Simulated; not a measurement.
Input

```
crystal:
  lattice:
    - [3.4133030269, 0.0, 0.0]
    - [0.0, 5.49912714, 0.0]
    - [-1.6998547957, 0.0, 3.0241256614]
  atoms:
    - { symbol: Hg, position: [0.65155969, 0.25, 0.80422816] }
    - { symbol: Hg, position: [0.34844031, 0.75, 0.19577184] }
basis:
  ecutwfc: 420
  fft_grid_basis: typed
kpoints:
  mp_grid: { grid: [12, 6, 12] }
hamiltonian:
  xc: pbe
  pseudopotentials: { kind: paw }
scf:
  occupations: { method: gaussian, width: 0.05 }
output:
  forces: true
  stress: true
  eigenvalues: true
  bader: true
  write_density: true
  volumetric_format: npy
  elf: true
```

Launched as:

```sh
dft run input.yaml --threads 1 --pin off --max-ram 2560MiB --backend cpu --events-out ev --progress --plain --runs-dir out
```

The picture shows the conventional cell (a = 3.41 Å, b = 6.05 Å, c = 5.50 Å, α = 90.00°, β = 90.00°, γ = 89.87°).

Space group P2_1/m. The cell comes from a database of computed structures, not from a measurement.

These are results of DFT PBE, scalar-relativistic, plane waves, PAW, not measurements.

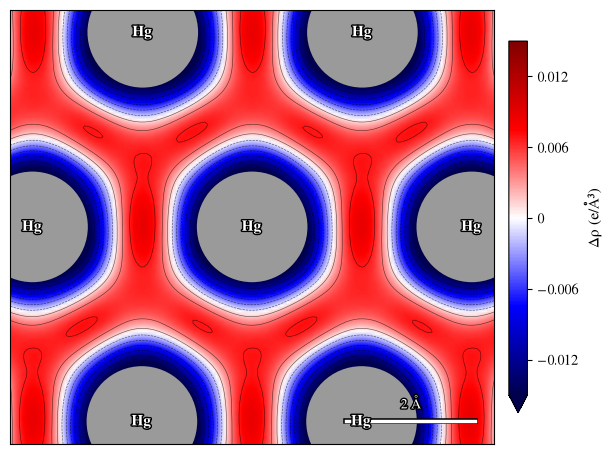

Hg. Density of the crystal less the sum of free-atom densities: a map on the (001) plane of the conventional cell, with grey discs over the atomic cores. Cores are masked to 0.9 Å (Hg).

The plotted fields are those of the smooth pseudo-waves, so they aren't physical inside the PAW spheres.

Read the map: where is density gained and where lost?

Answer. Hg–Hg (3.31 Å): Δρ is +0.011 e/Å³ at the midpoint (this contact isn't in the plane drawn).
- Over the whole cell, outside the masked cores, the largest gain, 0.011 e/Å³, lies 1.7 Å from a mercury nucleus, and the largest loss lies at the edge of the masked core of Hg.
- The rearranged charge, half the integral of |Δρ|, is about 0.09 e an atom.

The run behind this (2 atoms in its input) needed 52 s on one thread of Arm Neoverse N1, with a peak memory of 0.51 GiB. The host was shared, so the time is rough. The program was a development build.
